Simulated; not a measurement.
Geometry relaxation of ZrS2

The run: geometry relaxation of ZrS2 (3 atoms in the cell). Method and program: DFT PBE, scalar-relativistic, plane waves, PAW, no spin polarisation.

The structure derives from a Materials Project entry. It belongs to a series of runs on one base structure; here: uniaxial strain along a, b, c and atoms relaxed: +2.0 %.

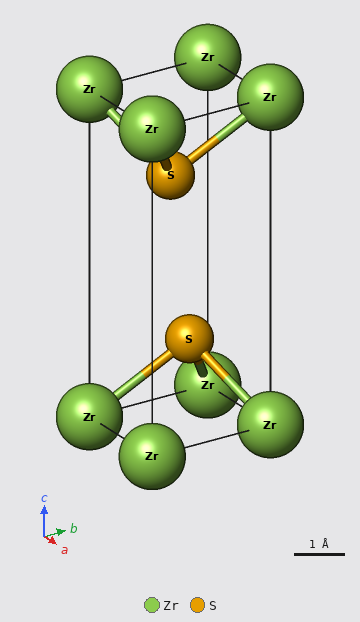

*The structure as given in the input (ball-and-stick view of the cell of the calculation, seen slightly off an axis).*

## Summary

| quantity | value |
| --- | --- |
| outcome | converged |
| space group (tolerance 0.01 Å) | C2/m (12) |
| electrons treated | 24 |
| free energy | −5992.6435 eV |
| Fermi energy | 5.498 eV |
| gap on the k-point mesh | 1.15 eV |
| pressure | −0.67 GPa |
| final volume | 80.36 Å³ |
| largest force (length of the vector) at the end | 0.002 eV/Å |
| final cell | a = 3.759 Å, b = 3.693 Å, c = 6.727 Å, α = 90.00°, β = 90.00°, γ = 120.62° |
| hardware | 1 thread of Intel Xeon @ 2.50GHz (Skylake/Cascade Lake), 192 GiB of memory available, shared host |
| wall time | 2 min |
| peak memory | 0.68 GiB |

## The input
```yaml
crystal:
  lattice:
    - [3.7589126273, 0.0, 0.0]
    - [-1.8794563136, 3.1755267223, 0.0]
    - [0.0, 0.0, 6.7241172481]
  atoms:
    - { symbol: Zr, position: [0.0, 0.0, 0.0] }
    - { symbol: S, position: [0.6658663025, 0.331643308, 0.7862592683] }
    - { symbol: S, position: [0.3341336975, 0.668356692, 0.2137407317] }
basis:
  ecutwfc: 420
kpoints:
  mp_grid: { grid: [12, 12, 4] }
hamiltonian:
  xc: pbe
scf:
  occupations: { method: gaussian, width: 0.02 }
output:
  forces: true
  stress: true
  eigenvalues: true
  write_density: true
  write_potential: true
  elf: true
  volumetric_format: npy
relax:
  adjacent_minimum: "off"
  f_tol: 0.008
  max_steps: 40
  cell: { stress_tol: 0.015, fix: [a, angles] }
```

Run as:
```bash
dft run input.yaml --threads 1 --pin off --max-ram 2560MiB --backend cpu --events-out ev --progress --plain --runs-dir out
```

## The program's output
```
Engine: dft, x86_64-unknown-linux-gnu
Pseudopotentials: kind: paw
Pseudopotential: Zr, paw, valence charge 12, recommended cutoff 420 eV (normal), Zr.paw
Pseudopotential: S, paw, valence charge 6, recommended cutoff 420 eV (normal), S.paw
Functional definition: PBE
  parameter kappa = 0.804
  parameter beta = 0.06672455060314922
  exchange = pbe_x(kappa = kappa, mu = beta*pi^2/3)
  correlation = pbe_c(beta = beta)
Crystal: 3 atoms, lattice volume = 80.263 Å³
Basis set: ecut = 420 eV, 1575 PW (Γ), exchange–correlation on 54×50×90 points (8 copies of the dense FFT grid, shifted against one another)
Bands: 16, of which v1, the nominal top of the filled ones, is band 12 counted from 1 (11 counted from 0)
Symmetry: 2 space group operations
Space group: P-1 (ITA 2), of the structure as read, at distance tolerance 4.3e-5 Å
k-points: 292 of 576
Non-local potential: Zr, projectors of the file, l = 0: 3, l = 1: 2, l = 2: 2, l = 3: 2
Non-local potential: S, projectors of the file, l = 0: 2, l = 1: 2, l = 2: 2
PAW form: soft (Blöchl's): semilocal exchange-correlation on the pseudo side does not see the compensation charge
PAW one-centre angular grid: Zr, 590 points (default); XC on 64 Gauss nodes
PAW one-centre angular grid: S, 110 points (default); XC on 64 Gauss nodes
Initial density: superposition of atomic densities (neutral atoms: chi_scale 0, normalization atom), corrected by the library's trained network
Initial wavefunctions: pseudopotential atomic-orbital guess
Functional: x = pbe(κ = 0.804, μ = 0.2195149727645171), c = pbe(β = 0.06672455060314922)
SCF iter   1: F=—  HF=-5992.643532 eV  |F-HF|=—  |Δ(HF+E_count)|=         —  Δρ=1.29e-3  dr2=1.10e-3  ethr=1.77e-3  ⟨swp⟩=6.0  Hψ=27198  notcnv=0
preconditioner: auto → Resta (q_TF=auto, 2.231 Å⁻¹)  ε∞=5.7  [insulator: Δε(μ)=1.138 eV  Ē_g=7.638 eV  σ=0.020 eV  W_gap=1.00  n_scr=22 (ndim 8)  ℏωp=16.6 eV  f_vac=0.148  D(μ)=0.00/eV (n_scr^D=0)  ε∞_Penn≈5.7]
SCF iter   2: F=—  HF=-5992.642976 eV  |F-HF|=—  |Δ(HF+E_count)|=   5.56e-4  Δρ=7.13e-4  dr2=2.79e-4  ethr=4.58e-6  ⟨swp⟩=2.3  Hψ=9979  notcnv=0
SCF iter   3: F=—  HF=-5992.643192 eV  |F-HF|=—  |Δ(HF+E_count)|=   2.17e-4  Δρ=1.75e-4  dr2=9.01e-5  ethr=1.16e-6  ⟨swp⟩=2.1  Hψ=6734  notcnv=0
SCF iter   4: F=—  HF=-5992.643176 eV  |F-HF|=—  |Δ(HF+E_count)|=   1.58e-5  Δρ=5.93e-5  dr2=9.88e-6  ethr=3.75e-7  ⟨swp⟩=2.5  Hψ=6072  notcnv=0
SCF iter   5: F=—  HF=-5992.643183 eV  |F-HF|=—  |Δ(HF+E_count)|=   7.04e-6  Δρ=2.72e-5  dr2=1.02e-6  ethr=4.12e-8  ⟨swp⟩=2.0  Hψ=6436  notcnv=0
SCF iter   6: F=-5992.643185 eV  HF=-5992.643185 eV  |F-HF|=1.91e-8  |Δ(HF+E_count)|=   1.31e-6  Δρ=8.19e-6  dr2=9.72e-8  ethr=4.17e-10  ⟨swp⟩=7.9  Hψ=32104  notcnv=0
SCF 1 converged in 6 iterations: F = -5992.643185 eV  dr2 = 9.72e-8
  greatest PAW one-centre occupation: 0.995 electrons in one spin orbital (limit 2), on the Zr atom at site 0 (counted from 0), in its partial waves of l = 0
relax step   1: F+E_penalty+E_count = -5992.64318464 eV  Δ(F+E_penalty+E_count) = +0.000e0 eV  max|allowed force component| = 4.087e-2 eV/Å  Δτ_max = 0.0000 Å  P = -0.698 GPa  Ω = 80.263 Å³  fix = [a, alpha, beta, gamma]  reactions: a -2.120 GPa; alpha -0.274, beta -0.146, gamma -0.044 GPa/rad  (6 SCF iters, dr2 threshold 1.00e-7 eV, accepted)
Crystal: 3 atoms, lattice volume = 80.367 Å³
Initial density: handed on by an earlier stage of this run
Initial wavefunctions: those handed on with the density
iter 1 solved again at ethr=1.05e-6 eV; its pass at ethr=3.10e-3 eV (dr2=2.51e-4 eV) is discarded
SCF iter   1: F=—  HF=-5992.643495 eV  |F-HF|=—  |Δ(HF+E_count)|=         —  Δρ=5.05e-4  dr2=2.89e-4  ethr=1.05e-6  ⟨swp⟩=2.1  Hψ=30922  notcnv=0
preconditioner: auto → Resta (q_TF=auto, 2.231 Å⁻¹)  ε∞=5.7  [insulator: Δε(μ)=1.154 eV  Ē_g=7.644 eV  σ=0.020 eV  W_gap=1.00  n_scr=22 (ndim 8)  ℏωp=16.6 eV  f_vac=0.149  D(μ)=0.00/eV (n_scr^D=0)  ε∞_Penn≈5.7]
SCF iter   2: F=—  HF=-5992.643422 eV  |F-HF|=—  |Δ(HF+E_count)|=   7.33e-5  Δρ=2.75e-4  dr2=8.09e-5  ethr=1.05e-6  ⟨swp⟩=2.0  Hψ=6915  notcnv=0
SCF iter   3: F=—  HF=-5992.643373 eV  |F-HF|=—  |Δ(HF+E_count)|=   4.93e-5  Δρ=4.43e-5  dr2=2.82e-6  ethr=3.37e-7  ⟨swp⟩=2.8  Hψ=7984  notcnv=0
SCF iter   4: F=—  HF=-5992.643373 eV  |F-HF|=—  |Δ(HF+E_count)|=   6.67e-8  Δρ=2.01e-5  dr2=6.08e-7  ethr=1.17e-8  ⟨swp⟩=2.1  Hψ=6496  notcnv=0
SCF iter   5: F=-5992.643373 eV  HF=-5992.643373 eV  |F-HF|=2.37e-8  |Δ(HF+E_count)|=   3.10e-8  Δρ=5.91e-6  dr2=7.29e-8  ethr=4.35e-10  ⟨swp⟩=7.1  Hψ=31821  notcnv=0
SCF 2 converged in 5 iterations: F = -5992.643373 eV  dr2 = 7.29e-8
relax step   2: F+E_penalty+E_count = -5992.64337295 eV  Δ(F+E_penalty+E_count) = -1.883e-4 eV  max|allowed force component| = 2.886e-2 eV/Å  Δτ_max = 0.0093 Å  P = -0.551 GPa  Ω = 80.367 Å³  energy of the carried Pulay correction = -8.766e-6 eV  fix = [a, alpha, beta, gamma]  reactions: a -1.876 GPa; alpha +0.084, beta +0.036, gamma -0.056 GPa/rad  (5 SCF iters, dr2 threshold 1.04e-7 eV, accepted)
Crystal: 3 atoms, lattice volume = 80.363 Å³
iter 1 solved again at ethr=7.29e-8 eV; its pass at ethr=3.10e-3 eV (dr2=1.75e-5 eV) is discarded
SCF iter   1: F=—  HF=-5992.643509 eV  |F-HF|=—  |Δ(HF+E_count)|=         —  Δρ=1.37e-4  dr2=1.98e-5  ethr=7.29e-8  ⟨swp⟩=3.0  Hψ=33232  notcnv=0
preconditioner: auto → Resta (q_TF=auto, 2.231 Å⁻¹)  ε∞=5.7  [insulator: Δε(μ)=1.148 eV  Ē_g=7.639 eV  σ=0.020 eV  W_gap=1.00  n_scr=22 (ndim 8)  ℏωp=16.6 eV  f_vac=0.148  D(μ)=0.00/eV (n_scr^D=0)  ε∞_Penn≈5.7]
SCF iter   2: F=—  HF=-5992.643480 eV  |F-HF|=—  |Δ(HF+E_count)|=   2.88e-5  Δρ=7.58e-5  dr2=5.57e-6  ethr=7.29e-8  ⟨swp⟩=1.2  Hψ=4896  notcnv=0
SCF iter   3: F=—  HF=-5992.643479 eV  |F-HF|=—  |Δ(HF+E_count)|=   1.21e-6  Δρ=1.91e-5  dr2=4.48e-7  ethr=2.32e-8  ⟨swp⟩=2.8  Hψ=7452  notcnv=0
SCF iter   4: F=-5992.643479 eV  HF=-5992.643479 eV  |F-HF|=9.85e-10  |Δ(HF+E_count)|=   5.06e-8  Δρ=6.43e-6  dr2=4.72e-8  ethr=3.12e-10  ⟨swp⟩=10.0  Hψ=34368  notcnv=0
SCF 3 converged in 4 iterations: F = -5992.643479 eV  dr2 = 4.72e-8
relax step   3: F+E_penalty+E_count = -5992.64347869 eV  Δ(F+E_penalty+E_count) = -1.057e-4 eV  max|allowed force component| = 1.912e-3 eV/Å  Δτ_max = 0.0033 Å  P = -0.672 GPa  Ω = 80.363 Å³  energy of the carried Pulay correction = -8.431e-6 eV  fix = [a, alpha, beta, gamma]  reactions: a -2.013 GPa; alpha +0.006, beta +0.001, gamma -0.030 GPa/rad  (4 SCF iters, dr2 threshold 7.48e-8 eV, accepted)
Initial wavefunctions: pseudopotential atomic-orbital guess (no wavefunctions were taken with the density)
iter 1 solved again at ethr=1.02e-7 eV; its pass at ethr=3.10e-3 eV (dr2=2.46e-5 eV) is discarded
SCF iter   1: F=—  HF=-5992.643511 eV  |F-HF|=—  |Δ(HF+E_count)|=         —  Δρ=6.84e-6  dr2=5.00e-8  ethr=1.02e-7  ⟨swp⟩=3.0  Hψ=40783  notcnv=0
preconditioner: auto → Resta (q_TF=auto, 2.231 Å⁻¹)  ε∞=5.7  [insulator: Δε(μ)=1.147 eV  Ē_g=7.638 eV  σ=0.020 eV  W_gap=1.00  n_scr=22 (ndim 8)  ℏωp=16.6 eV  f_vac=0.149  D(μ)=0.00/eV (n_scr^D=0)  ε∞_Penn≈5.7]
SCF iter   2: F=—  HF=-5992.643487 eV  |F-HF|=—  |Δ(HF+E_count)|=   2.42e-5  Δρ=4.09e-6  dr2=1.71e-8  ethr=2.08e-10  ⟨swp⟩=2.1  Hψ=7350  notcnv=0
SCF iter   3: F=—  HF=-5992.643487 eV  |F-HF|=—  |Δ(HF+E_count)|=   3.24e-8  Δρ=1.58e-6  dr2=5.74e-9  ethr=7.11e-11  ⟨swp⟩=2.7  Hψ=7359  notcnv=0
SCF iter   4: F=—  HF=-5992.643487 eV  |F-HF|=—  |Δ(HF+E_count)|=  1.83e-10  Δρ=6.17e-7  dr2=2.89e-10  ethr=2.39e-11  ⟨swp⟩=2.1  Hψ=6363  notcnv=0
SCF iter   5: F=—  HF=-5992.643487 eV  |F-HF|=—  |Δ(HF+E_count)|=  7.41e-10  Δρ=1.93e-7  dr2=4.10e-11  ethr=1.20e-12  ⟨swp⟩=2.0  Hψ=6444  notcnv=0
SCF iter   6: F=-5992.643487 eV  HF=-5992.643487 eV  |F-HF|=1.82e-12  |Δ(HF+E_count)|=  7.64e-11  Δρ=4.66e-8  dr2=2.31e-12  ethr=1.00e-12  ⟨swp⟩=5.0  Hψ=22702  notcnv=0
SCF 4 converged in 6 iterations: F = -5992.643487 eV  dr2 = 2.31e-12
relax step   4: F+E_penalty+E_count = -5992.64348710 eV  Δ(F+E_penalty+E_count) = -8.407e-6 eV  max|allowed force component| = 1.893e-3 eV/Å  Δτ_max = 0.0000 Å  P = -0.671 GPa  Ω = 80.363 Å³  fix = [a, alpha, beta, gamma]  reactions: a -2.013 GPa; alpha +0.006, beta +0.001, gamma -0.030 GPa/rad  stress off target by 1.83e-3 GPa on what of the cell is left free  SCF on the basis re-selected at this cell (its energy is not comparable with the rows above)  (6 SCF iters)
```

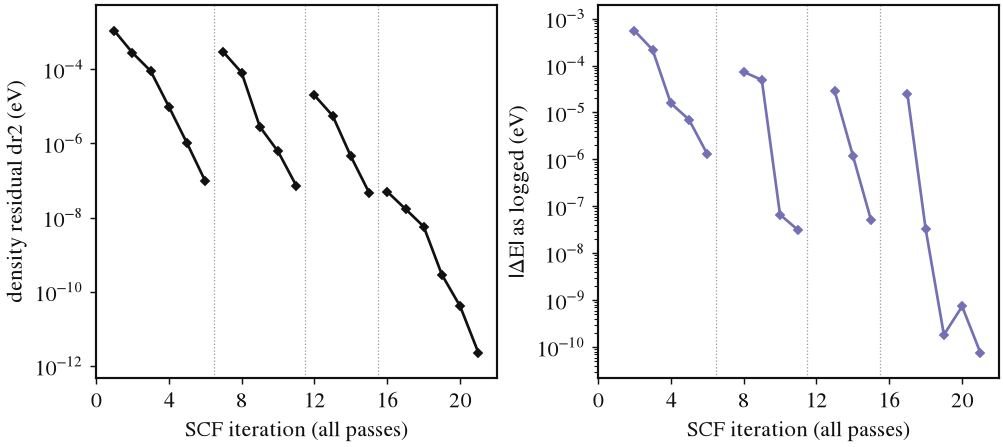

*Convergence of the self-consistent field: density residual dr2 and size of the energy change against the SCF iteration. The dotted lines part the SCF passes of the relaxation: geometry steps, rejected trials and re-solves on a re-selected basis.*

The passes take 6, 5, 4 and 6 iterations.

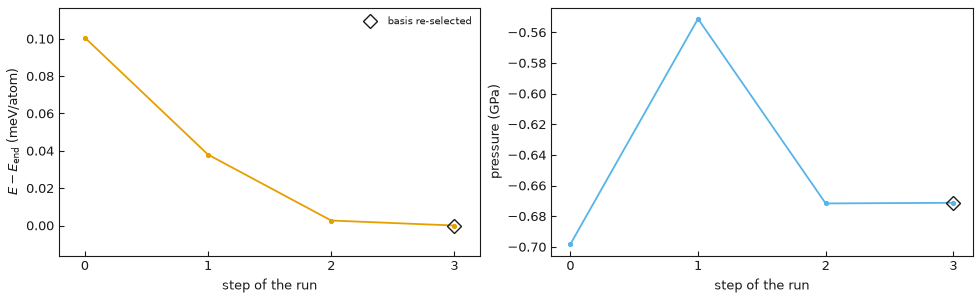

*Progress of the relaxation, step by step (the first geometry is step 0 here and step 1 in the log).*

The largest moves relative to the cell, 0.006 Å, are those of S2 and S3. Zr stays in place. The volume changes by +0.1 %, with a stays at 3.759 Å, b 3.690 → 3.693 Å (+0.1 %), c 6.724 → 6.727 Å (0.0 %). Distances before and after: Zr1–S2 2.563 → 2.568 Å. The space group stays C2/m (No. 12). Over 2 geometry steps the energy falls by 0.1 meV per atom. Largest force component: 0.041 eV/Å at the start, 0.0019 eV/Å at the end. Pressure: −0.70 GPa at the start and −0.67 GPa at the end. A last SCF at the same geometry on a re-selected plane-wave basis shifts the energy by next to nothing (0.0 meV per atom). (Atoms are counted from 1 in the order of the input.)

```
basis re-selected at this cell: Δ(F+E_penalty+E_count) = -8.407e-6 eV, ΔP = +0.000 GPa vs the last step (what re-selecting the basis moved, of the pressure what is left beyond the Pulay correction that the steps carried, after the strain that the cell walked since its last selection, with what the two solves' SCF thresholds leave and, on support functions, any second-order correction that the steps lacked; it is no measure of the basis error at this ecutwfc). This SCF's stress stands 1.83e-3 GPa from its target on what of the cell is left free (relax.cell.stress_tol is 1.50e-2 GPa) and its largest allowed force component is 1.89e-3 eV/Å (relax.f_tol is 8.00e-3 eV/Å): within both
SCF converged after 6 iterations
Free energy (F): -5992.643487 eV
Harris-Foulkes:  -5992.643487 eV  (|F-HF|=1.82e-12)
Internal energy: -5992.643487 eV  (E = F + TS)
E sigma→0 (E₀):  -5992.643487 eV
Fermi energy:    5.498101 eV
--- Per-component energies (eV) ---
  E_band       = -213.228438
  E_kinetic    = 545.041284
  E_local      = -1706.002723  (includes V_loc(G=0)·N_el)
  E_nonlocal   = 134.457433
  E_hartree    = 634.234130
  E_xc         = -356.241660
  E_vxc        = -366.085486  (∫ρ·V_xc dr)
  E_paw        = -4153.743574  (= ΣΔE_a)
  E_vpaw       = -89.107209  (= ΣTr[D̂ρ^β])
  E_aug_tail   = 0.000027  (compensation charges beyond the density's cutoff)
  E_ewald      = -1090.388404
  E_smearing   = -0.000000  (= −TS)
  E_closure    = -0.000000  (closes the sum)
  Σ components = -5992.643487   (vs F -5992.643487, Δ=0.00e0)
--- Forces (eV/Å), atoms counted from 1 ---
  atom   1  Zr     0.00000000     0.00000000     0.00000000
  atom   2  S     -0.00036706     0.00125394     0.00189334
  atom   3  S      0.00036706    -0.00125394    -0.00189334
  max |Σ_I F_I| component: 0.00e0 eV/Å
--- Stress (GPa, compression-positive) ---
       -2.026051       0.022808       0.002062
        0.022808       0.014193      -0.005096
        0.002062      -0.005096      -0.001829
  P = ⅓ Tr σ = -0.6712 GPa (-6.712 kbar)
--- Band table (eV; the first three rows and the last of 292) ---
  k-point 0: bands = ["-44.0426", "-22.0893", "-21.9526", "-21.9456", "-7.4452", "-6.2353", "1.1192", "2.1868", "2.3144", "4.5460", "4.8058", "4.9245", "6.4787", "6.6360", "7.4419", "10.0464"]
  k-point 1: bands = ["-44.0426", "-22.0893", "-21.9526", "-21.9456", "-7.4222", "-6.2731", "1.2863", "2.1896", "2.3174", "4.1680", "4.7949", "4.9122", "6.4755", "6.6338", "7.5805", "10.0872"]
  k-point 2: bands = ["-44.0426", "-22.0893", "-21.9526", "-21.9456", "-7.3976", "-6.3121", "1.4878", "2.1923", "2.3205", "3.7906", "4.7841", "4.9005", "6.4722", "6.6313", "7.6784", "10.1289"]
  k-point 291: bands = ["-44.0272", "-22.1766", "-22.0406", "-21.9939", "-6.6174", "-6.1355", "0.7483", "2.1531", "2.5588", "2.8158", "3.9547", "4.0033", "6.0717", "8.0933", "8.4353", "10.3449"]
--- Relaxed structure (3 steps of the walk, 3 accepted, 1 SCFs on fresh bases) ---
  F+E_penalty+E_count = -5992.64348710 eV   max|allowed force component| = 1.893e-3 eV/Å   (the final SCF, on the basis selected at the relaxed cell)
  cell:  # Å, volume = 80.3633 Å³
    - [3.758912501900515, -0.0009709436607861331, 1.845247319455018e-115]
    - [-1.8802765034164457, 3.1787855173289077, -8.661554999326781e-117]
    - [3.300863988602499e-115, 1.770231221980999e-115, 6.726680036153812]
  atoms:
    - { symbol: Zr, position: [0.0, 0.0, 0.0] }
    - { symbol: S, position: [0.6650087675419578, 0.32987613656957804, 0.7867020441564236] }
    - { symbol: S, position: [0.33499123245804224, 0.6701238634304221, 0.2132979558435763] }
```

## Trajectory as extended XYZ (Å, eV, eV/Å), 4 frames, from step=1 to step=4
```
3
Lattice="3.7589 0.0000 0.0000 -1.8795 3.1755 0.0000 0.0000 0.0000 6.7241" Properties=species:S:1:pos:R:3:forces:R:3 step=1 energy=-5992.64318 pressure_GPa=-0.70
Zr    0.0000    0.0000    0.0000    0.0000   0.0000   0.0000
S     1.8796    1.0531    5.2869   -0.0011  -0.0409   0.0179
S    -0.0002    2.1224    1.4372    0.0011   0.0409  -0.0179
3
Lattice="3.7589 -0.0012 0.0000 -1.8805 3.1796 0.0000 0.0000 0.0000 6.7255" Properties=species:S:1:pos:R:3:forces:R:3 step=2 energy=-5992.64337 pressure_GPa=-0.55
Zr    0.0000    0.0000    0.0000    0.0000   0.0000   0.0000
S     1.8796    1.0464    5.2939   -0.0012   0.0131  -0.0289
S    -0.0011    2.1320    1.4317    0.0012  -0.0131   0.0289
3
Lattice="3.7589 -0.0010 0.0000 -1.8803 3.1788 0.0000 0.0000 0.0000 6.7267" Properties=species:S:1:pos:R:3:forces:R:3 step=3 energy=-5992.64348 pressure_GPa=-0.67
Zr    0.0000    0.0000    0.0000    0.0000   0.0000   0.0000
S     1.8795    1.0480    5.2919   -0.0004   0.0012   0.0019
S    -0.0008    2.1299    1.4348    0.0004  -0.0012  -0.0019
3
Lattice="3.7589 -0.0010 0.0000 -1.8803 3.1788 0.0000 0.0000 0.0000 6.7267" Properties=species:S:1:pos:R:3:forces:R:3 step=4 energy=-5992.64349 pressure_GPa=-0.67
Zr    0.0000    0.0000    0.0000    0.0000   0.0000   0.0000
S     1.8795    1.0480    5.2919   -0.0004   0.0013   0.0019
S    -0.0008    2.1299    1.4348    0.0004  -0.0013  -0.0019
```

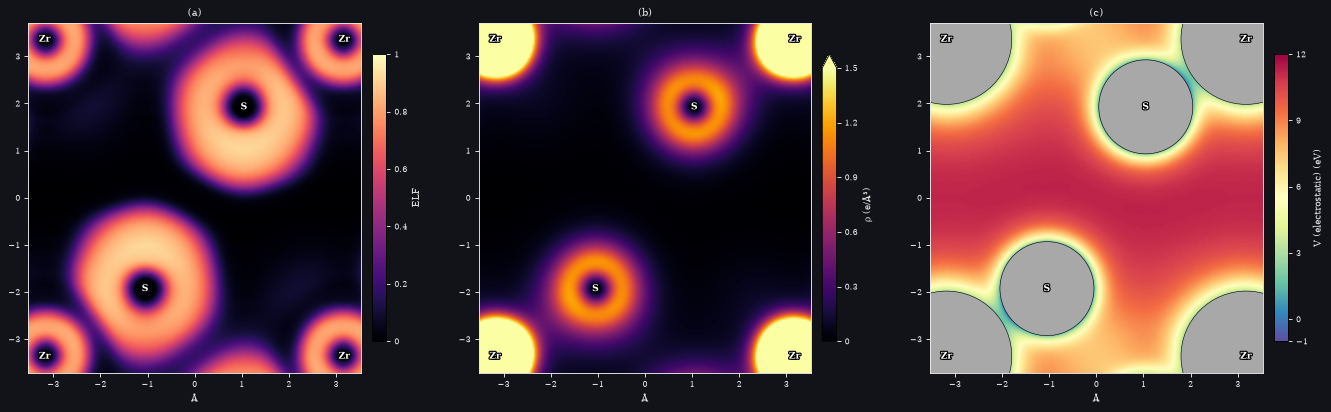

*(a) ELF; (b) valence electron density; (c) electrostatic potential (local pseudopotential plus Hartree) felt by an electron on the (010) plane of the conventional cell. Grey discs, where drawn, cover atomic cores.*

The section cuts through Zr and S sites. Zr–S (2.57 Å): ρ at the midpoint is about 0.44 e/Å³; the ELF is about 0.40 at the midpoint. Away from the nuclei the density in this plane falls to 0.003 e/Å³ at its lowest. The strong features right at Zr lie inside the PAW spheres (semicore, d or f shells) and say nothing about bonding. Outside the cores the potential energy rises away from the atoms and is highest about 2.2 Å from the nearest atoms; outside the discs it spans about 12 eV, and its zero is arbitrary. The fields are those of the smooth PAW valence density.

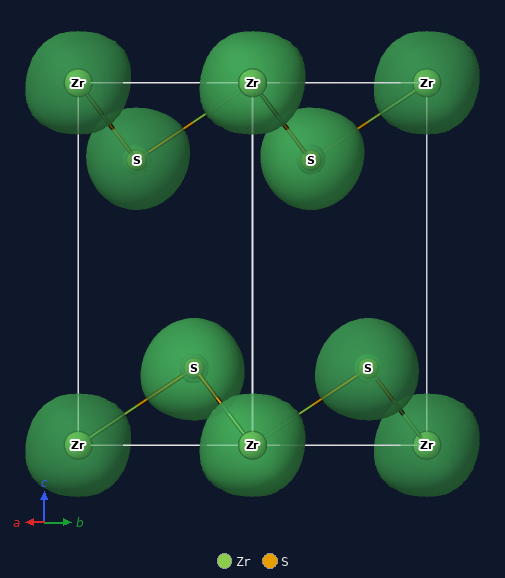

*Isosurface of the valence pseudo-density at 0.6 e/Å³ (green), seen along [110]. Sticks mark near contacts. The outline is the cell set on symmetry axes.*

At this value the density breaks into separate islands; it holds about 60 % of the electrons treated as valence (semicore included). It is pinched off along the Zr–S (2.57 Å) contacts. On the grid the lowest density along these lines, outside the cores, is 0.43 e/Å³ (Zr–S, 2.57 Å).
